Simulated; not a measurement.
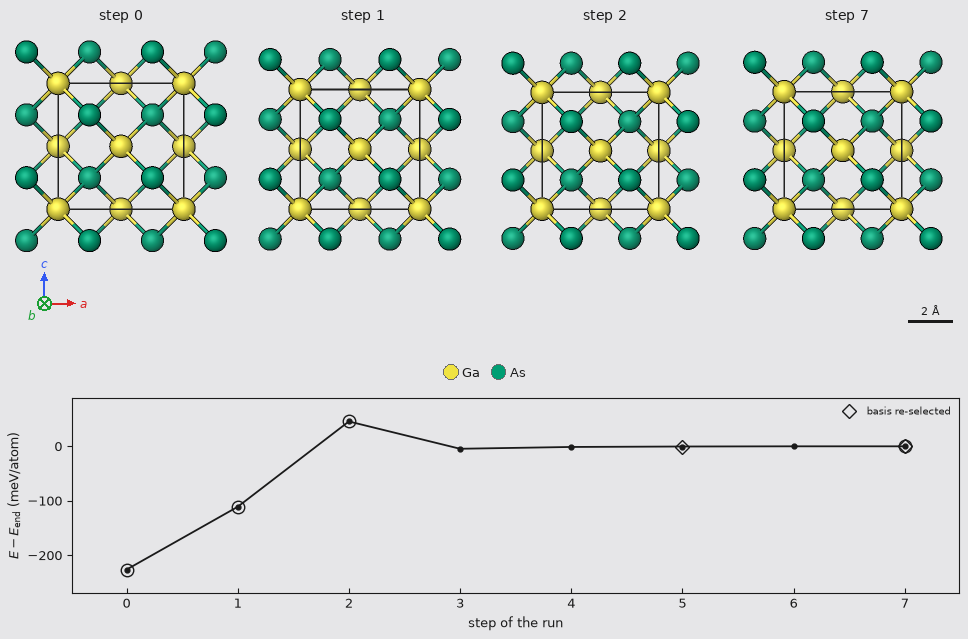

Frames of a relaxation of solid GaAs (set up in F-43m), marked on the history of the run. Style: ball-and-stick. Shown: the conventional cell (4 times the calculation's cell), along the b axis. Lengths and directions refer to the drawn axes.

Case: relaxed at 20 GPa.

The calculation used an electronic-structure code, DFT PBE, scalar-relativistic, plane waves, PAW. Settings: plane-wave cutoff 420 eV; k-point mesh 12 × 12 × 12; occupations gaussian; smearing width 0.02 eV; target pressure 20 GPa; no spin polarisation; cell and atoms relaxed; force threshold 0.001 eV/Å; at most 60 steps.

**What happens along the run?**

No atom moves by more than 0.005 Å relative to the cell. The drawn cell changes as follows: a = b = c 5.745 → 5.367 Å (−6.6 %); the volume changes by −18.5 %. Among the contacts that change: As–Ga 2.488 → 2.324 Å. The space group stays F-43m (No. 216). Over 5 accepted moves (7 points after the start) the energy rises by 226 meV per atom. With the target pressure of 20 GPa, the enthalpy E + pV changes by −321 meV per atom. All forces vanish by symmetry, so only the cell relaxes. The pressure goes from 0.00 to 20.00 GPa. At 2 points the geometry stayed and the basis and grid were re-selected for the new cell (energy shift of 0.8 meV per atom at most each time). Energy changes below include the shifts from bases selected anew. From step 0 to 1: volume −13.9 %, energy +115 meV per atom. From step 1 to 2: volume −7.0 %, energy +157 meV per atom. From step 2 to 7: volume +1.8 %, energy −45.6 meV per atom.

Cost: the PBE cell relaxation behind this (2 atoms in its input) took 62 s on one thread of Intel Xeon Platinum 8375C (Ice Lake), with a peak memory of 0.45 GiB. Launch command: `dft run input.yaml --threads 1 --pin off --max-ram 3072MiB --backend cpu --events-out ev --progress --plain --runs-dir out`. The host was shared, so the time is rough. The program was a development build.
